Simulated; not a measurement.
## Electronic structure of HoAs in real space

```
Ho As
1.0
     5.78746    0.00000    0.00000
     0.00000    5.78746    0.00000
     0.00000    0.00000    5.78746
Ho As
4 4
Direct
  0.50000 0.00000 0.00000
  0.00000 0.50000 0.00000
  0.00000 0.00000 0.50000
  0.50000 0.50000 0.50000
  0.00000 0.00000 0.00000
  0.50000 0.50000 0.00000
  0.50000 0.00000 0.50000
  0.00000 0.50000 0.50000
```

Space group Fm-3m; computed without spin polarisation; no Hubbard U on the f states and no spin–orbit coupling.

Theory: DFT PBE, scalar-relativistic, plane waves, PAW; 4f electrons in the core of a trivalent norm-conserving potential.

The density is the valence pseudo-density of a pseudopotential calculation; it isn't the true density close to the nuclei.

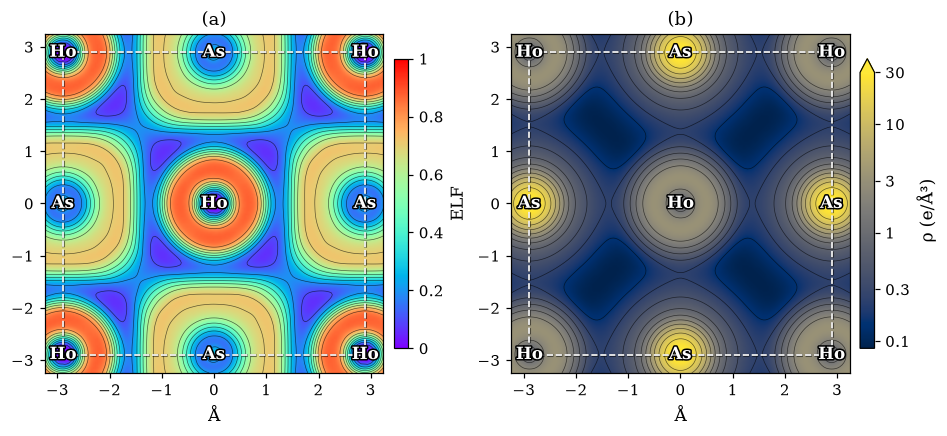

Figure 1. (a) electron localisation function; (b) valence charge density (pseudo) on the (010) plane of the conventional cell.

Describe what can be read from this map.

Answer. The section cuts through Ho and As sites. Ho–As (2.89 Å): the density is about 0.25 e/Å³ at the midpoint; the ELF is about 0.35 at the midpoint and 0.20 at its lowest between the atoms. Between the atoms the lowest density in this plane is 0.09 e/Å³. The features right at Ho lie inside the core regions, where the map follows smoothed inner orbitals and isn't to be read closely.

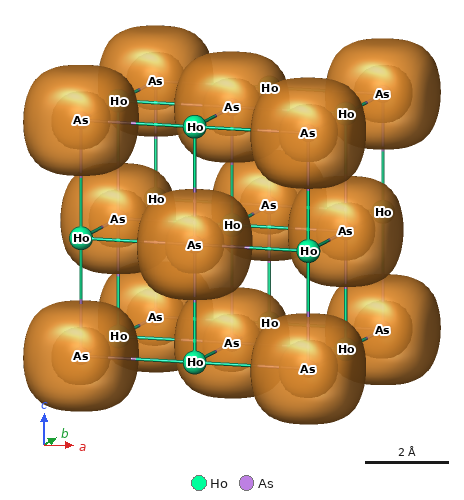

Figure 2. Isosurface of the electron localisation function at 0.6 (orange), seen slightly off an axis. Core shells and regions of very low density are left out. Sticks mark near contacts.

Identify the bonds, lone pairs and shells in this picture.

Answer. At this value the surface marks out four regions wrapped around As (the valence shell of each), counted in one cell of 8 atoms. Regions shared between cells count once.

Does the calculation give a band gap?

Answer. It has no gap at the Fermi level at this level of theory.

Cost: the PBE cell relaxation behind this (2 atoms in its input) took 47 s on one thread of Arm Neoverse V2, with a peak memory of 0.44 GiB. Launch command: `dft run input.yaml --threads 1 --pin off --max-ram 2816MiB --backend cpu --events-out ev --progress --plain --runs-dir out`. The host was shared, so the time is rough. The program was a development build.
